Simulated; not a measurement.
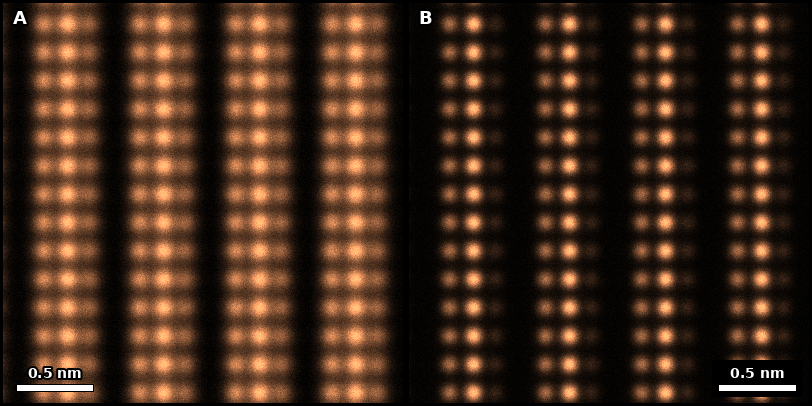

Two simulated images of the same area of SnSeS (P3m1, No. 156) along [210], with a probe of 0.87 Å. One is incoherent Z contrast (Z^1.7 per atom), the other the projected potential of neutral atoms blurred by the probe (iDPC-like, thin sample). Brightness is counted from the darkest point of the image. Shot noise was added. Atomic positions: the input geometry of an electronic-structure calculation (not necessarily at equilibrium).

**Which panel is which, and how can one tell?**

B is the Z-contrast image and A the potential image. The columns of 1 S per repeat reach about 15 % of the brightest peak (1 Sn) in B but about 50 % in A, mainly since the potential grows much more slowly with atomic number.

Time and hardware: the PBEsol single point behind this (18 atoms in its input) took 14 s (wall time) on 4 threads (processor not recorded). The program was a development build.
